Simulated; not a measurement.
# NaTiO2 (R-3m): reference runs

Aim: a first look at NaTiO2 with PBE, on the cell as given and on a disturbed one.

Program: an electronic-structure code. These are calculated values, not measurements. Logs are shortened: lines on timing, memory, paths and dates and some standing lists are left out, and cuts for length are marked.

## (1) Starting point

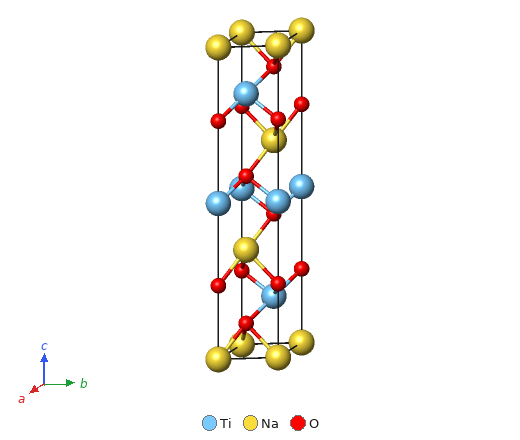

The structure, seen slightly off an axis (titanium blue, sodium yellow, oxygen red).

The cell comes from a database or a generator and needn't be the stable form of this composition.

## (2) Single point, PBE

input.yaml reads:

```yaml
crystal:
  lattice:
    - [1.50659145, 0.8698309792, 5.3990454898]
    - [-1.50659145, 0.8698309792, 5.3990454898]
    - [0.0, -1.7396619584, 5.3990454898]
  atoms:
    - { symbol: Ti, position: [0.5, 0.5, 0.5] }
    - { symbol: Na, position: [0.0, 0.0, 0.0] }
    - { symbol: O, position: [0.23619639, 0.23619639, 0.23619639] }
    - { symbol: O, position: [0.76380361, 0.76380361, 0.76380361] }
kpoints:
  mp_grid: { grid: [10, 10, 10] }
scf:
  occupations: { method: fermi_dirac, width: 0.05 }
hamiltonian:
  xc: pbe
  pseudopotentials: { kind: all_electron, lapw: { basis_error: 0.001 } }
output:
  forces: true
  stress: true
  eigenvalues: true
  populations: true
```

Potentials or basis: all-electron LAPW, scalar-relativistic.

The run is started by

```console
> dft run input.yaml --threads 2 --pin off --max-ram 6144MiB --backend cpu --events-out ev --progress --plain --runs-dir out
```

The log of the run:

```text
Warning: RAYON_NUM_THREADS=2 ignored (pool sized by the plan → 2); use --threads N
Ti: projections on atomic orbitals take those of the free atom 1s2 2s2 2p6 3s2 3p6 3d2 4s2, of charge +0.00 (hamiltonian.pseudopotentials.projection_atoms)
Na: projections on atomic orbitals take those of the free atom 1s2 2s2 2p6 3s1, of charge +0.00 (hamiltonian.pseudopotentials.projection_atoms)
O: projections on atomic orbitals take those of the free atom 1s2 2s2 2p4, of charge +0.00 (hamiltonian.pseudopotentials.projection_atoms)
LAPW: plane waves up to 9.808 Å⁻¹, error target 1.0e-3 eV per atom; small_component_spin mean_spin; O in spheres of 0.958 Å, 8 of its electrons in bands, Dirac shells []; Na in spheres of 1.114 Å, 9 of its electrons in bands, Dirac shells []; Ti in spheres of 1.114 Å, 20 of its electrons in bands, Dirac shells [] (how accurate: hamiltonian.pseudopotentials.lapw.basis_error, Limitations)
Engine: dft, aarch64-unknown-linux-gnu
Pseudopotentials: kind: all_electron
Pseudopotential: Ti, LAPW, valence charge 20, lapw/all_electron/scalar/gaussian/Ti, Koelling and Harmon's equation, gaussian nucleus
Pseudopotential: Na, LAPW, valence charge 9, lapw/all_electron/scalar/gaussian/Na, Koelling and Harmon's equation, gaussian nucleus
Pseudopotential: O, LAPW, valence charge 8, lapw/all_electron/scalar/gaussian/O, Koelling and Harmon's equation, gaussian nucleus
Functional definition: PBE
  parameter kappa = 0.804
  parameter beta = 0.06672455060314922
  exchange = pbe_x(kappa = kappa, mu = beta*pi^2/3)
  correlation = pbe_c(beta = beta)
Crystal: 4 atoms, lattice volume = 42.452 Å³
Basis set: ecut = 366.540351747541 eV, 683 PW (Γ), FFT grids on a1−a3, a2−a3, a3, exchange–correlation at level 2
Bands: 27, of which v1, the nominal top of the filled ones, is band 23 counted from 1 (22 counted from 0)
Symmetry: 12 space group operations
Space group: R-3m (ITA 166), of the structure as read, at distance tolerance 3.5e-5 Å
k-points: 116 of 1000
Non-local potential: Ti, projectors of the file, none
Non-local potential: Na, projectors of the file, none
Non-local potential: O, projectors of the file, none
Initial density: superposition of atomic densities (chi_scale 0.1, normalization cell, long waves kept (reshape's long-wave potential 0.08 eV rms))
Initial wavefunctions: plane waves of lowest kinetic energy (no species holds an atomic orbital)
Functional: x = pbe(κ = 0.804, μ = 0.2195149727645171), c = pbe(β = 0.06672455060314922)
iter 1 solved again at ethr=1.59e-2 eV; its pass at ethr=1.00e-1 eV (dr2=7.15e0 eV) is discarded
SCF iter   1: F=—  HF=-31758.666426 eV  |F-HF|=—  |Δ(HF+E_count)|=         —  Δρ=1.20e-1  dr2=7.15e0  ethr=1.59e-2  ⟨swp⟩=2.0  Hψ=19895  notcnv=0
preconditioner: auto → Kerker (q_TF=auto, 2.755 Å⁻¹)  [metal: Δε(μ)=0.010 eV  Ē_g=16.205 eV  σ=0.050 eV  W_gap=0.05  n_scr=16 (ndim 8)  ℏωp=27.3 eV  f_vac=0.000  D(μ)=2.58/eV (n_scr^D=28)]
SCF iter   2: F=—  HF=-31755.645751 eV  |F-HF|=—  |Δ(HF+E_count)|=    3.02e0  Δρ=3.55e-2  dr2=1.22e0  ethr=1.59e-2  ⟨swp⟩=3.0  Hψ=9974  notcnv=0
SCF iter   3: F=—  HF=-31755.159720 eV  |F-HF|=—  |Δ(HF+E_count)|=   4.86e-1  Δρ=3.86e-2  dr2=9.27e-1  ethr=2.72e-3  ⟨swp⟩=3.0  Hψ=10447  notcnv=0
SCF iter   4: F=—  HF=-31755.093893 eV  |F-HF|=—  |Δ(HF+E_count)|=         —  Δρ=1.49e-2  dr2=3.34e-1  ethr=2.06e-3  ⟨swp⟩=2.6  Hψ=9504  notcnv=0
the basis was enlarged: its passes take 446.9 KiB over the memory plan, 2 of 2 planned eigensolver slots
SCF iter   5: F=—  HF=-31755.041318 eV  |F-HF|=—  |Δ(HF+E_count)|=   5.26e-2  Δρ=1.64e-2  dr2=2.42e-1  ethr=7.41e-4  ⟨swp⟩=2.0  Hψ=9810  notcnv=0
iter 6 solved again at ethr=4.59e-5 eV; its pass at ethr=5.38e-4 eV (dr2=2.07e-2 eV) is discarded
SCF iter   6: F=—  HF=-31754.973384 eV  |F-HF|=—  |Δ(HF+E_count)|=   6.79e-2  Δρ=3.10e-3  dr2=2.06e-2  ethr=4.59e-5  ⟨swp⟩=2.0  Hψ=16252  notcnv=0
SCF iter   7: F=—  HF=-31754.969724 eV  |F-HF|=—  |Δ(HF+E_count)|=   3.66e-3  Δρ=3.19e-3  dr2=1.05e-2  ethr=4.57e-5  ⟨swp⟩=2.5  Hψ=9747  notcnv=0
SCF iter   8: F=—  HF=-31754.968120 eV  |F-HF|=—  |Δ(HF+E_count)|=   1.60e-3  Δρ=1.88e-3  dr2=2.81e-3  ethr=2.34e-5  ⟨swp⟩=2.0  Hψ=9546  notcnv=0
SCF iter   9: F=—  HF=-31754.967427 eV  |F-HF|=—  |Δ(HF+E_count)|=   6.93e-4  Δρ=9.73e-4  dr2=7.14e-4  ethr=6.24e-6  ⟨swp⟩=2.0  Hψ=9652  notcnv=0
SCF iter  10: F=—  HF=-31754.967189 eV  |F-HF|=—  |Δ(HF+E_count)|=   2.37e-4  Δρ=1.03e-4  dr2=6.63e-6  ethr=1.59e-6  ⟨swp⟩=2.8  Hψ=9770  notcnv=0
SCF iter  11: F=—  HF=-31754.967175 eV  |F-HF|=—  |Δ(HF+E_count)|=   1.41e-5  Δρ=2.67e-5  dr2=3.43e-7  ethr=1.47e-8  ⟨swp⟩=3.0  Hψ=10091  notcnv=0
SCF iter  12: F=-31754.967175 eV  HF=-31754.967175 eV  |F-HF|=1.81e-8  |Δ(HF+E_count)|=   4.36e-8  Δρ=7.02e-6  dr2=2.62e-8  ethr=7.62e-10  ⟨swp⟩=3.0  Hψ=10449  notcnv=0
SCF 1 converged in 12 iterations: F = -31754.967175 eV  dr2 = 2.62e-8
SCF converged after 12 iterations
Free energy (F): -31754.967175 eV
Harris-Foulkes:  -31754.967175 eV  (|F-HF|=1.81e-8)
Internal energy: -31754.947188 eV  (E = F + TS)
E sigma→0 (E₀):  -31754.957182 eV
Entropy (-TS):   -0.019988 eV (-4.997 meV/atom)
Fermi energy:    11.915976 eV
--- Per-component energies (eV) ---
  E_band       = -5923.023672
  E_kinetic    = 31976.549454
  E_xc         = -2007.871916
  E_electrostatic = -61723.624726  (all electrons and nuclei)
  E_smearing   = -0.019988  (= −TS)
  E_closure    = 0.000000  (closes the sum)
  E_atoms      = -31727.198425  (free atoms, spherical and without spin; not in F)
  Σ components = -31754.967175   (vs F -31754.967175, Δ=0.00e0)
  Basis errors (estimates in eV, not in F): energy 3.2e-4 per atom: plane waves 2.7e-4 (1.5e-4 summed), levels above the bands 4.3e-28, relativity 5.3e-8, radial functions 5.0e-5, core shells 4.0e-11; eigenvalues (radial functions only) 3.6e-6; not estimated: angular momenta, meshes, grids; target (lapw.basis_error) 1.0e-3; muffin-tin radii O 0.958 Å, Na 1.114 Å, Ti 1.114 Å
--- Forces (eV/Å), atoms counted from 1 ---
  atom   1  Ti     0.00000000     0.00000000     0.00000000
  atom   2  Na    -0.00000000     0.00000000     0.00000000
  atom   3  O     -0.00000000     0.00000000     0.19822565
  atom   4  O      0.00000000    -0.00000000    -0.19822565
  max |Σ_I F_I| component: 2.14e-30 eV/Å
--- Stress (GPa, compression-positive) ---
       -0.147558       0.000000      -0.000000
        0.000000      -0.147558       0.000000
       -0.000000       0.000000       6.072499
  P = ⅓ Tr σ = 1.9258 GPa (19.258 kbar)
--- Band table (eV; the first three rows and the last of 116) ---
  k-point 0: bands = ["-520.7982", "-495.4122", "-495.4122", "-428.0724", "-428.0724", "-428.0281", "-46.4572", "-40.7390", "-22.7280", "-22.5553", "-22.5553", "-12.7293", "-12.5845", "-12.5845", "-8.6475", "-7.3626", "4.2072", "5.9915", "5.9915", "7.6846", "8.1309", "8.1309", "12.0645", "12.0645", "12.6884", "13.9267", "14.8939"]
  k-point 1: bands = ["-520.7982", "-495.4122", "-495.4122", "-428.0724", "-428.0724", "-428.0281", "-46.4513", "-40.7369", "-22.7160", "-22.6044", "-22.5649", "-12.7203", "-12.6116", "-12.5893", "-8.5367", "-7.3984", "4.3729", "5.7995", "6.0452", "7.6371", "7.8020", "7.9839", "12.0471", "12.2328", "12.7245", "14.2715", "14.7946"]
  k-point 2: bands = ["-520.7982", "-495.4122", "-495.4122", "-428.0724", "-428.0724", "-428.0281", "-46.4358", "-40.7311", "-22.7330", "-22.6827", "-22.5899", "-12.6978", "-12.6789", "-12.6019", "-8.2548", "-7.4809", "4.7863", "5.5102", "6.1659", "6.5946", "7.6750", "7.8582", "11.9147", "12.6056", "12.8851", "14.2444", "14.9410"]
  k-point 115: bands = ["-520.7982", "-495.4122", "-495.4122", "-428.0724", "-428.0724", "-428.0281", "-46.4572", "-40.7391", "-22.7271", "-22.5553", "-22.5553", "-12.7542", "-12.5845", "-12.5845", "-8.4140", "-7.6031", "4.9709", "6.0292", "6.0292", "6.4523", "8.0615", "8.0615", "12.0770", "12.0770", "12.7390", "14.9392", "14.9392"]
--- Löwdin populations: 4 sites ---
  site symbol       q [e]
     0     Ti     20.9018
     1     Na     10.2609
     2      O      8.8589
     3      O      8.8589
  spilling = 0.002436 (of n_electrons = 49.000000)
```

It took 33 s on 2 threads of Arm Neoverse V2, shared host; peak memory 0.78 GiB.

What came out:

- Free energy: -31754.9672 eV
- Pressure: 1.9 GPa
- Largest force: 0.198 eV/Å
- Band gap on the k mesh: none (metal or under the smearing width)
- Loewdin charges: Ti +1.10; Na +0.74; O -0.86 e

Forces in eV/Å, atoms in the order of the input:
```
Ti   0.000  0.000  0.000
Na   0.000  0.000  0.000
O    0.000  0.000  0.198
O    0.000  0.000 -0.198
```

Levels at points of the mesh, in eV from the Fermi level:
```
              k point  band 19  band 20  band 21  band 22  band 23  band 24  band 25  band 26  band 27
   (0.00, 0.00, 0.00)    -5.92    -4.23    -3.79    -3.79     0.15     0.15     0.77     2.01     2.98
  (0.00, 0.00, -0.50)    -5.88    -5.70    -4.98    -4.57    -0.48     1.40     1.46     3.09     3.29
 (0.00, -0.50, -0.50)    -5.70    -5.58    -4.73    -4.58    -0.74     1.40     1.48     3.27     3.31
(-0.50, -0.50, -0.50)    -5.89    -5.46    -3.85    -3.85     0.16     0.16     0.82     3.02     3.02
```

Caveat: an odd number of electrons without spin polarisation forces a metal; a magnetic or distorted state may lie lower; semilocal functionals often make such compounds metallic where correlation or magnetic order opens a gap, which also shifts bond lengths.

## (3) Single point, PBE (atoms moved at random, drawn with an rms of 0.05 Å)

Changes to input.yaml since step 2:

```diff
@@ -6,6 +6,6 @@
   atoms:
-    - { symbol: Ti, position: [0.5, 0.5, 0.5] }
-    - { symbol: Na, position: [0.0, 0.0, 0.0] }
-    - { symbol: O, position: [0.23619639, 0.23619639, 0.23619639] }
-    - { symbol: O, position: [0.76380361, 0.76380361, 0.76380361] }
+    - { symbol: Ti, position: [0.509763, 0.48211, 0.516636] }
+    - { symbol: Na, position: [-0.014916, 0.015506, 0.001729] }
+    - { symbol: O, position: [0.234205, 0.228978, 0.254419] }
+    - { symbol: O, position: [0.780379, 0.749088, 0.765558] }
 kpoints:
```

Potentials or basis: all-electron LAPW, scalar-relativistic.

The run is started by

```console
> dft run input.yaml --threads 2 --pin off --max-ram 6144MiB --backend cpu --events-out ev --progress --plain --runs-dir out
```

The log of the run:

```text
Warning: RAYON_NUM_THREADS=2 ignored (pool sized by the plan → 2); use --threads N
Ti: projections on atomic orbitals take those of the free atom 1s2 2s2 2p6 3s2 3p6 3d2 4s2, of charge +0.00 (hamiltonian.pseudopotentials.projection_atoms)
Na: projections on atomic orbitals take those of the free atom 1s2 2s2 2p6 3s1, of charge +0.00 (hamiltonian.pseudopotentials.projection_atoms)
O: projections on atomic orbitals take those of the free atom 1s2 2s2 2p4, of charge +0.00 (hamiltonian.pseudopotentials.projection_atoms)
LAPW: plane waves up to 9.915 Å⁻¹, error target 1.0e-3 eV per atom; small_component_spin mean_spin; O in spheres of 0.948 Å, 8 of its electrons in bands, Dirac shells []; Na in spheres of 1.100 Å, 9 of its electrons in bands, Dirac shells []; Ti in spheres of 1.100 Å, 20 of its electrons in bands, Dirac shells [] (how accurate: hamiltonian.pseudopotentials.lapw.basis_error, Limitations)
Engine: dft, aarch64-unknown-linux-gnu
Pseudopotentials: kind: all_electron
[... 69 lines left out ...]
  k-point 1: bands = ["-520.8709", "-495.4768", "-495.3867", "-428.1504", "-428.1392", "-428.1031", "-46.5103", "-40.6794", "-22.7762", "-22.6513", "-22.6230", "-12.6719", "-12.5531", "-12.5335", "-8.5295", "-7.4021", "4.3712", "5.8555", "6.0666", "7.6381", "7.8061", "7.9809", "12.0114", "12.1607", "12.6206", "14.2981", "14.6192"]
  k-point 2: bands = ["-520.8709", "-495.4768", "-495.3867", "-428.1504", "-428.1392", "-428.1031", "-46.4950", "-40.6736", "-22.7864", "-22.7332", "-22.6486", "-12.6480", "-12.6222", "-12.5462", "-8.2578", "-7.4724", "4.7736", "5.5504", "6.1661", "6.6107", "7.6823", "7.8429", "11.8749", "12.5210", "12.7987", "14.1778", "14.8956"]
  k-point 503: bands = ["-520.8709", "-495.4768", "-495.3867", "-428.1504", "-428.1392", "-428.1031", "-46.5161", "-40.6816", "-22.7859", "-22.6188", "-22.5992", "-12.7070", "-12.5291", "-12.5247", "-8.3930", "-7.6211", "4.9777", "6.0440", "6.1048", "6.4521", "8.0468", "8.0680", "11.9858", "12.0710", "12.6403", "14.7192", "14.8899"]
--- Löwdin populations: 4 sites ---
  site symbol       q [e]
     0     Ti     20.9008
     1     Na     10.2599
     2      O      8.8606
     3      O      8.8591
  spilling = 0.002441 (of n_electrons = 49.000000)
```

populations.tsv:

```text
# site	symbol	l	j	q
# orbitals = lowdin
# n_electrons = 49.000000
# spilling = 0.002441
# projection_atom_Ti: 1s2 2s2 2p6 3s2 3p6 3d2 4s2
# projection_atom_Na: 1s2 2s2 2p6 3s1
# projection_atom_O: 1s2 2s2 2p4
0	Ti	0_1S	-	1.999974
0	Ti	0_2S	-	1.998520
0	Ti	0_3S	-	1.959448
0	Ti	0_4S	-	0.409255
0	Ti	1_2P	-	5.999978
0	Ti	1_3P	-	5.992579
0	Ti	2_3D	-	2.540996
1	Na	0_1S	-	1.999781
1	Na	0_2S	-	1.975883
1	Na	0_3S	-	0.290045
1	Na	1_2P	-	5.994175
2	O	0_1S	-	1.998339
2	O	0_2S	-	1.776048
2	O	1_2P	-	5.086215
3	O	0_1S	-	1.998391
3	O	0_2S	-	1.780523
3	O	1_2P	-	5.080228
```

Run time: 4.4 min. Hardware: 2 threads of Arm Neoverse V2, shared host; peak memory 1.9 GiB.

Results:

* Free energy: -31754.9492 eV
* Pressure: 1.2 GPa
* Largest force: 0.455 eV/Å
* Band gap on the k mesh: none (metal or under the smearing width)
* Loewdin charges: Ti +1.10; Na +0.74; O -0.86 e

Forces in eV/Å, atoms in the order of the input:
```
Ti  -0.137  0.109 -0.419
Na   0.203 -0.071  0.200
O    0.100  0.105  0.026
O   -0.166 -0.143  0.193
```

Caveat: an odd number of electrons without spin polarisation forces a metal; a magnetic or distorted state may lie lower; semilocal functionals often make such compounds metallic where correlation or magnetic order opens a gap, which also shifts bond lengths.
